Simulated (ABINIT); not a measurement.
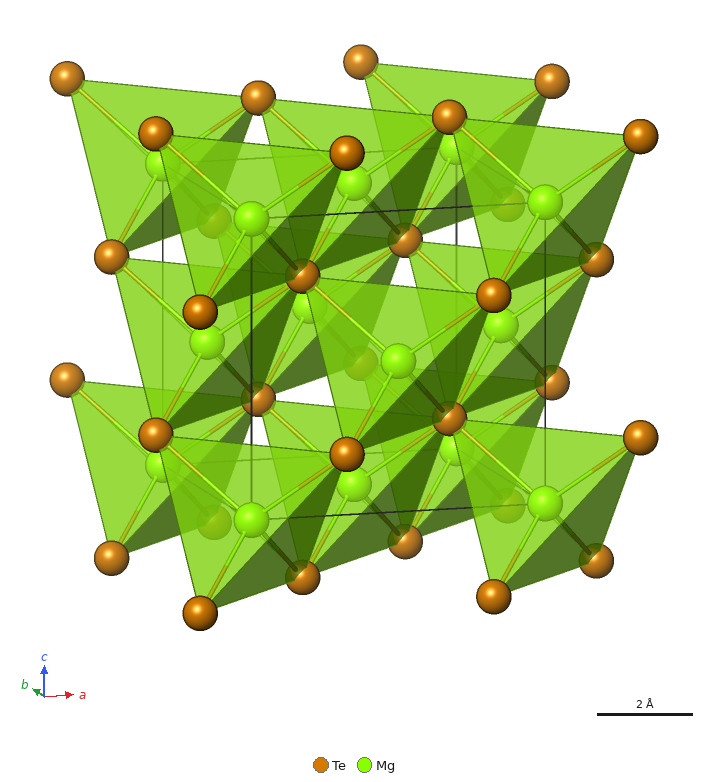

**Figure 1.** The structure as given in the input (polyhedral view of the cell 4 times as large as that of the calculation, set on its symmetry axes, seen slightly off an axis; polyhedra are completed across the faces of the cell). An atom can appear more than once, as a periodic image.

Dielectric calculation, with input and output: MgTe (part 1 of 2)

System: MgTe (2 atoms in the cell).
Method: Kohn-Sham DFT of a periodic cell, PBE, PseudoDojo NC SR PBE v0.4.1 standard, no spin polarisation (ABINIT 10.8.3).

The structure derives from a Materials Project entry.

The program's output:
```
.Version 10.8.3 of ABINIT
 DATASET    1 : space group F-4 3 m (#216); Bravais cF (face-center cubic)
================================================================================
 Values of the parameters that define the memory need for DATASET  1.
     intxc =       0    ionmov =       0      iscf =       7    lmnmax =       6
     lnmax =       6     mgfft =      50  mpssoang =       3    mqgrid =    3001
     natom =       2  nloc_mem =       1    nspden =       1   nspinor =       1
    nsppol =       1      nsym =      24    n1xccc =    2501    ntypat =       2
    occopt =       1   xclevel =       2
       mpw =        5534          nfft =      125000          nkpt =          10
================================================================================
================================================================================

 DATASET    2 : space group F-4 3 m (#216); Bravais cF (face-center cubic)
================================================================================
 Values of the parameters that define the memory need for DATASET  2 (RF).
     intxc =       0      iscf =      -3    lmnmax =       6     lnmax =       6
     mgfft =      50  mpssoang =       3    mqgrid =    3001     natom =       2
  nloc_mem =       1    nspden =       1   nspinor =       1    nsppol =       1
      nsym =      24    n1xccc =    2501    ntypat =       2    occopt =       1
   xclevel =       2
      nfft =      125000          nkpt =         128
================================================================================
================================================================================

 DATASET    3 : space group F-4 3 m (#216); Bravais cF (face-center cubic)
================================================================================
 Values of the parameters that define the memory need for DATASET  3 (RF).
     intxc =       0      iscf =       7    lmnmax =       6     lnmax =       6
     mgfft =      50  mpssoang =       3    mqgrid =    3001     natom =       2
  nloc_mem =       1    nspden =       1   nspinor =       1    nsppol =       1
      nsym =      24    n1xccc =    2501    ntypat =       2    occopt =       1
   xclevel =       2
      nfft =      125000          nkpt =         128
================================================================================
================================================================================

--------------------------------------------------------------------------------
------------- Echo of variables that govern the present computation ------------
--------------------------------------------------------------------------------
 -outvars: echo values of preprocessed input variables --------
            acell      1.8897261259E+00  1.8897261259E+00  1.8897261259E+00 Bohr
              amu      1.27600000E+02  2.43050000E+01
           diemac      6.00000000E+00
             ecut      4.00000000E+01 Hartree
           getddk1          0
           getddk2          0
           getddk3          2
           getwfk1          0
           getwfk2          1
           getwfk3          1
             iscf1          7
             iscf2         -3
             iscf3          7
              ixc          11
           jdtset        1    2    3
                       outvar_i_n : Printing only first  50 k-points.
           kptopt1          1
           kptopt2          2
           kptopt3          2
         kptrlatt        4   -4    4     -4    4    4     -4   -4    4
          kptrlen      4.88607409E+01
            natom           2
            nband1         13
            nband2         13
            nband3         13
           ndtset           3
            ngfft          50      50      50
             nkpt1         10
             nkpt2        128
             nkpt3        128
             nqpt1          0
             nqpt2          1
             nqpt3          1
            nstep          80
             nsym          24
           ntypat           2
        optdriver1          0
        optdriver2          1
        optdriver3          1
           prtden           0
        prtebands           0
           prteig           0
            prtwf1          1
            prtwf2          1
            prtwf3          0
           rfelfd1          0
           rfelfd2          2
           rfelfd3          3
            rprim      0.0000000000E+00  3.2319988239E+00  3.2319988239E+00
                       3.2319988239E+00  0.0000000000E+00  3.2319988239E+00
                       3.2319988239E+00  3.2319988239E+00  0.0000000000E+00
           shiftk      5.00000000E-01  5.00000000E-01  5.00000000E-01
          spgroup         216
           tolvrs1     1.00000000E-15
           tolvrs2     0.00000000E+00
           tolvrs3     1.00000000E-10
           tolwfr1     0.00000000E+00
           tolwfr2     1.00000000E-18
           tolwfr3     0.00000000E+00
            typat      1  2
                       outvars : Printing only first  50 k-points.
           xangst      1.6159994119E+00  1.6159994119E+00  1.6159994119E+00
                       0.0000000000E+00  0.0000000000E+00  0.0000000000E+00
            xcart      3.0537963082E+00  3.0537963082E+00  3.0537963082E+00
                       0.0000000000E+00  0.0000000000E+00  0.0000000000E+00
             xred      2.5000000000E-01  2.5000000000E-01  2.5000000000E-01
                       0.0000000000E+00  0.0000000000E+00  0.0000000000E+00
            znucl       52.00000   12.00000

================================================================================

 chkinp: Checking input parameters for consistency, jdtset=   1.

 chkinp: Checking input parameters for consistency, jdtset=   2.

 chkinp: Checking input parameters for consistency, jdtset=   3.

================================================================================
== DATASET  1 ==================================================================

--- !DatasetInfo
iteration_state: {dtset: 1, }
dimensions: {natom: 2, nkpt: 10, mband: 13, nsppol: 1, nspinor: 1, nspden: 1, mpw: 5534, }
cutoff_energies: {ecut:  40.0, pawecutdg:  -1.0, }
electrons: {nelect:   2.60000000E+01, charge:   0.00000000E+00, occopt:   1.00000000E+00, tsmear:   1.00000000E-02, }
meta: {optdriver: 0, ionmov: 0, optcell: 0, iscf: 7, paral_kgb: 0, }
...

 Exchange-correlation functional for the present dataset will be:
  GGA: Perdew-Burke-Ernzerhof functional - ixc=11
  J.P.Perdew, K.Burke, M.Ernzerhof, PRL 77, 3865 (1996)

 Real(R)+Recip(G) space primitive vectors, cartesian coordinates (Bohr,Bohr^-1):
 R(1)=  0.0000000  6.1075926  6.1075926  G(1)= -0.0818653  0.0818653  0.0818653
 R(2)=  6.1075926  0.0000000  6.1075926  G(2)=  0.0818653 -0.0818653  0.0818653
 R(3)=  6.1075926  6.1075926  0.0000000  G(3)=  0.0818653  0.0818653 -0.0818653
 Unit cell volume ucvol=  4.5565924E+02 bohr^3
 Angles (23,13,12)=  6.00000000E+01  6.00000000E+01  6.00000000E+01 degrees

 getcut: wavevector=  0.0000  0.0000  0.0000  ngfft=  50  50  50
         ecut(hartree)=     40.000   => boxcut(ratio)=   2.03406

--- Pseudopotential description ------------------------------------------------
- pspini: atom type   1  psp file is ./Te.upf
  52.00000  16.00000  171031                  znucl, zion, pspdat
12 -101130 2 -1 1294                          pspcod,pspxc,lmax,lloc,mmax
     nproj     2     2     2

- pspini: atom type   2  psp file is ./Mg.upf
  12.00000  10.00000  171031                  znucl, zion, pspdat
12 -101130 1 -1 1510                          pspcod,pspxc,lmax,lloc,mmax
     nproj     2     2     0

   1.19482825E+03                                ecore*ucvol(ha*bohr**3)
--------------------------------------------------------------------------------

================================================================================

--- !BeginCycle
iteration_state: {dtset: 1, }
solver: {iscf: 7, nstep: 80, nline: 4, wfoptalg: 0, }
tolerances: {tolvrs: 1.00E-15, }
...

     iter   Etot(hartree)      deltaE(h)  residm     vres2
 ETOT  1  -163.21087253111    -1.632E+02 1.361E+00 6.601E+01
 ETOT  2  -164.28958987544    -1.079E+00 3.491E-04 3.416E+02
 ETOT  3  -164.30841024853    -1.882E-02 1.845E-05 1.276E+02
 ETOT  4  -164.31908361550    -1.067E-02 3.589E-05 4.765E+00
 ETOT  5  -164.31945041866    -3.668E-04 8.754E-07 7.046E-01
 ETOT  6  -164.31950756665    -5.715E-05 4.428E-07 2.168E-02
 ETOT  7  -164.31950919662    -1.630E-06 4.725E-09 2.606E-03
 ETOT  8  -164.31950941127    -2.147E-07 1.906E-09 1.108E-04
 ETOT  9  -164.31950942089    -9.613E-09 5.606E-11 2.362E-07
 ETOT 10  -164.31950942090    -1.782E-11 3.294E-13 1.900E-08
 ETOT 11  -164.31950942091    -2.814E-12 1.909E-15 1.199E-09
 ETOT 12  -164.31950942091    -1.762E-12 1.487E-16 7.834E-12
 ETOT 13  -164.31950942090     1.106E-11 2.786E-18 3.213E-13
 ETOT 14  -164.31950942091    -9.265E-12 1.468E-19 4.036E-15
 ETOT 15  -164.31950942092    -1.455E-11 1.614E-21 4.174E-16

 At SCF step   15       vres2   =  4.17E-16 < tolvrs=  1.00E-15 =>converged.

 Cartesian components of stress tensor (hartree/bohr^3)
  sigma(1 1)= -2.35422951E-05  sigma(3 2)=  0.00000000E+00
  sigma(2 2)= -2.35422951E-05  sigma(3 1)=  0.00000000E+00
  sigma(3 3)= -2.35422951E-05  sigma(2 1)=  0.00000000E+00

--- !ResultsGS
iteration_state: {dtset: 1, }
comment   : Summary of ground state results
lattice_vectors:
- [  0.0000000,   6.1075926,   6.1075926, ]
- [  6.1075926,   0.0000000,   6.1075926, ]
- [  6.1075926,   6.1075926,   0.0000000, ]
lattice_lengths: [   8.63744,    8.63744,    8.63744, ]
lattice_angles: [ 60.000,  60.000,  60.000, ] # degrees, (23, 13, 12)
lattice_volume:   4.5565924E+02
convergence: {deltae: -1.455E-11, res2:  4.174E-16, residm:  1.614E-21, diffor: null, }
etotal    :  -1.64319509E+02
entropy   :   0.00000000E+00
fermie    :   5.91353616E-02
cartesian_stress_tensor: # hartree/bohr^3
- [ -2.35422951E-05,   0.00000000E+00,   0.00000000E+00, ]
- [  0.00000000E+00,  -2.35422951E-05,   0.00000000E+00, ]
- [  0.00000000E+00,   0.00000000E+00,  -2.35422951E-05, ]
pressure_GPa:   6.9264E-01
xred      :
- [  2.5000E-01,   2.5000E-01,   2.5000E-01, Te]
- [  0.0000E+00,   0.0000E+00,   0.0000E+00, Mg]
cartesian_forces: # hartree/bohr
- [  7.05389607E-28,   7.05389607E-28,  -2.11616882E-27, ]
- [ -7.05389607E-28,  -7.05389607E-28,   2.11616882E-27, ]
force_length_stats: {min:   2.33951266E-27, max:   2.33951266E-27, mean:   2.33951266E-27, }
...

 Integrated electronic density in atomic spheres:
 ------------------------------------------------
 Atom  Sphere_radius  Integrated_density
    1        2.00000         11.96777222
    2        2.00000          8.27994079
================================================================================

 ----iterations are completed or convergence reached----

 Mean square residual over all n,k,spin=   37.149E-23; max=  16.137E-22
 reduced coordinates (array xred) for    2 atoms
       0.250000000000      0.250000000000      0.250000000000
       0.000000000000      0.000000000000      0.000000000000
 rms dE/dt=  1.2186E-26; max dE/dt=  1.7233E-26; dE/dt below (all hartree)
    1       0.000000000000      0.000000000000     -0.000000000000
    2       0.000000000000      0.000000000000      0.000000000000

 cartesian coordinates (angstrom) at end:
    1      1.61599941195000     1.61599941195000     1.61599941195000
    2      0.00000000000000     0.00000000000000     0.00000000000000

 cartesian forces (hartree/bohr) at end:
    1      0.00000000000000     0.00000000000000    -0.00000000000000
    2     -0.00000000000000    -0.00000000000000     0.00000000000000
 frms,max,avg= 1.3507183E-27 2.1161688E-27   0.000E+00  0.000E+00  0.000E+00 h/b

 cartesian forces (eV/Angstrom) at end:
    1      0.00000000000000     0.00000000000000    -0.00000000000000
    2     -0.00000000000000    -0.00000000000000     0.00000000000000
 frms,max,avg= 6.9456726E-26 1.0881778E-25   0.000E+00  0.000E+00  0.000E+00 e/A
 length scales=  1.889726125908  1.889726125908  1.889726125908 bohr
              =  1.000000000000  1.000000000000  1.000000000000 angstroms
 Fermi (or HOMO) energy (hartree) =   0.05914   Average Vxc (hartree)=  -0.30209
 Eigenvalues (hartree) for nkpt=  10  k points:
 kpt#   1, nband= 13, wtk=  0.09375, kpt= -0.1250 -0.2500  0.0000 (reduced coord)
  -2.69908   -1.47773   -1.47773   -1.47773   -1.22969   -1.22968   -1.22968   -1.22941
  -1.22940   -0.30338   -0.00005    0.04622    0.04740
 prteigrs : prtvol=0 or 1, do not print more k-points.

--- !EnergyTerms
iteration_state     : {dtset: 1, }
comment             : Components of total free energy in Hartree
kinetic             :  9.08391237254665E+01
hartree             :  5.53240101197037E+01
xc                  : -3.25739597675483E+01
Ewald energy        : -7.73148492137992E+01
psp_core            :  2.62219692310258E+00
local_psp           : -1.55754642681043E+02
non_local_psp       : -4.74613885268043E+01
total_energy        : -1.64319509420922E+02
total_energy_eV     : -4.47136163860282E+03
band_energy         : -2.71014169852668E+01
...

 Cartesian components of stress tensor (hartree/bohr^3)
  sigma(1 1)= -2.35422951E-05  sigma(3 2)=  0.00000000E+00
  sigma(2 2)= -2.35422951E-05  sigma(3 1)=  0.00000000E+00
  sigma(3 3)= -2.35422951E-05  sigma(2 1)=  0.00000000E+00

-Cartesian components of stress tensor (GPa)         [Pressure=  6.9264E-01 GPa]
- sigma(1 1)= -6.92638234E-01  sigma(3 2)=  0.00000000E+00
- sigma(2 2)= -6.92638234E-01  sigma(3 1)=  0.00000000E+00
- sigma(3 3)= -6.92638234E-01  sigma(2 1)=  0.00000000E+00

================================================================================
== DATASET  2 ==================================================================

--- !DatasetInfo
iteration_state: {dtset: 2, }
dimensions: {natom: 2, nkpt: 128, mband: 13, nsppol: 1, nspinor: 1, nspden: 1, mpw: 5534, }
cutoff_energies: {ecut:  40.0, pawecutdg:  -1.0, }
electrons: {nelect:   2.60000000E+01, charge:   0.00000000E+00, occopt:   1.00000000E+00, tsmear:   1.00000000E-02, }
meta: {optdriver: 1, rfelfd: 2, }
...

 mkfilename : getwfk/=0, take file _WFK from output of DATASET   1.

 Exchange-correlation functional for the present dataset will be:
  GGA: Perdew-Burke-Ernzerhof functional - ixc=11
  J.P.Perdew, K.Burke, M.Ernzerhof, PRL 77, 3865 (1996)
```

Time and hardware: the ABINIT run behind this (2 atoms in its input) needed 3.6 min of wall time on 4 MPI ranks of Arm Neoverse V2. The host was shared with other jobs.
